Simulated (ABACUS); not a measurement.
## Energy of Co along an even scaling of the cell

System: Co (P6₃/mmc, 4 atoms in the cell).
Method: Kohn-Sham DFT of a periodic cell, PBEsol, PseudoDojo NC SR 0.4.1 PBEsol standard, spin-polarised (ABACUS 3.10.1).

The 7 runs differ only in the geometry, by an even scaling of the cell at fixed fractional positions. The structure derives from a Materials Project entry.

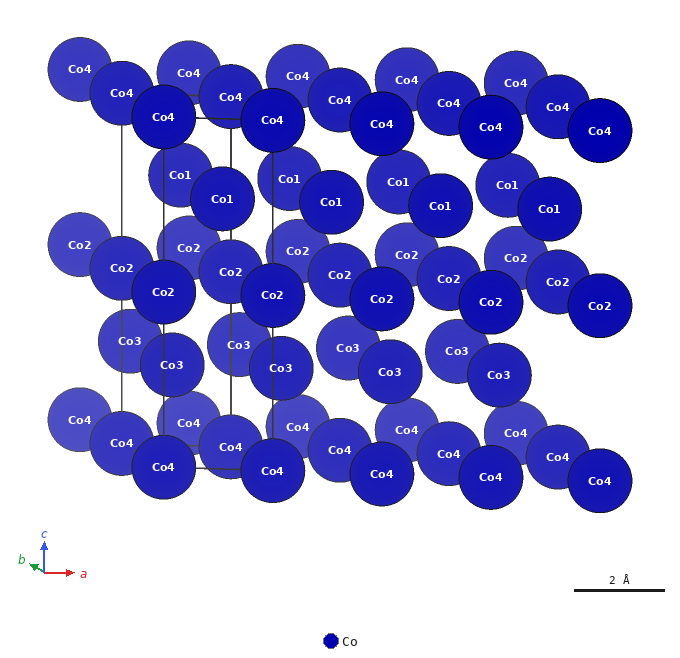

Figure 1. The structure of run 4 (spheres-only view of the cell of the calculation, repeated 4 × 2 × 1, seen slightly off an axis; atoms are numbered from 1 in the order of the input). An atom can appear more than once, as a periodic image.

**Input of run 4**
```
INPUT_PARAMETERS
suffix              Co
calculation         scf
basis_type          pw
pseudo_dir          ./
symmetry            1
dft_functional      pbesol
ecutwfc             97
pseudo_rcut         7
nspin               2
nbands              45
ks_solver           dav
smearing_method     fd
smearing_sigma      0.00367493
scf_thr             1e-08
scf_nmax            100
mixing_type         broyden
mixing_beta         0.4
cal_force           1
cal_stress          1
kpar                4
```

**File STRU of run 4**
```
ATOMIC_SPECIES
Co 58.9332 Co.upf

LATTICE_CONSTANT
1.8897261246

LATTICE_VECTORS
2.4705617809 0.0000000000 0.0000000000
-1.2352808905 2.1395692639 0.0000000000
0.0000000000 0.0000000000 8.0882338000

ATOMIC_POSITIONS
Direct

Co
0.0
4
0.6666666667 0.3333333333 0.7500000000 1 1 1 mag 2
0.0000000000 0.0000000000 0.5000000000 1 1 1 mag 2
0.3333333333 0.6666666667 0.2500000000 1 1 1 mag 2
0.0000000000 0.0000000000 0.0000000000 1 1 1 mag 2
```

**File KPT of run 4**
```
K_POINTS
0
Gamma
12 12 4 0 0 0
```

Command:
```bash
OMP_NUM_THREADS=1 mpirun -np 4 abacus > log
```

Run 2 differs from it as follows:
```diff
-2.4705617809 0.0000000000 0.0000000000
--1.2352808905 2.1395692639 0.0000000000
-0.0000000000 0.0000000000 8.0882338000
+2.4371717178 0.0000000000 0.0000000000
+-1.2185858589 2.1106526210 0.0000000000
+0.0000000000 0.0000000000 7.9789199430
```

**Results, with one run withheld**

```tsv
run	volume per atom (Å³)	free energy per atom, from the lowest run given (meV)	pressure (GPa)
1	10.047	9.68	8.87
2	10.261	?	?
3	10.475	0.00	−1.34
4	10.688	4.69	−5.74
5	10.902	14.99	−9.74
6	11.116	30.35	−13.31
7	11.330	50.19	−16.48
```

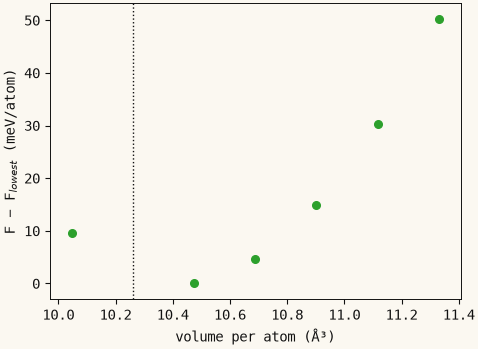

Figure 2. Free energy per atom of the runs given; the dotted line marks run 2.

Estimate the energy of run 2 from the others.

A cubic polynomial in V^(−2/3) (the Birch–Murnaghan form), fitted to the 6 runs given, misses them by at most 0.02 meV per atom. With x = V^(−2/3) − 0.20536 Å⁻², it reads F = 6.9456 − 3330.9 x + 3.8463e+05 x² + 21273 x³ (meV per atom). At run 2 it gives 1.41 meV per atom, and the run itself gives 1.44. The slope of the fit gives a pressure −dF/dV of 3.54 GPa there, and the run prints 3.46 GPa. The two needn't agree exactly: the fit is approximate, and the printed stress carries an error of its own. The fit has its minimum at 10.414 Å³ per atom, where V d²F/dV² gives 231 GPa. Cell shape and fractional positions are held, so this is the stiffness under even scaling; the relaxed bulk modulus wasn't computed.

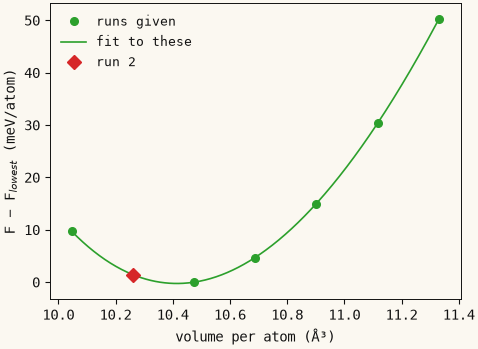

Figure 3. The fit and the withheld run.

**Some lines of the output (run 2)**
```
[...]
 E_Fermi        1.4895393412         20.2662224350
 E_Fermi        1.4968061582         20.3650925534
 E_Fermi        1.4970412382         20.3682909811
 E_Fermi        1.4981367655         20.3831963940
 E_Fermi        1.4981056487         20.3827730289
 E_Fermi        1.4979254197         20.3803208868
 E_Fermi        1.4979216880         20.3802701152
 E_Fermi        1.4979456860         20.3805966240
 E_KS(sigma->0) -1222.6267796583     -16634.6907307429
 E_Fermi        1.4979385381         20.3804993720
 final etot is -16634.708207 eV
 EFERMI = 20.380499372 eV
 TOTAL-PRESSURE: 34.608743 KBAR
 !FINAL_ETOT_IS -16634.7082073012425099 eV
```

Run times: 7 timed runs behind this (PBEsol equation of state; inputs of 4 atoms) needed 99 s to 3.1 min of wall time each (median 2.3 min), on 4 MPI ranks of Intel Xeon Platinum 8488C (Sapphire Rapids). The hosts were shared with other jobs.
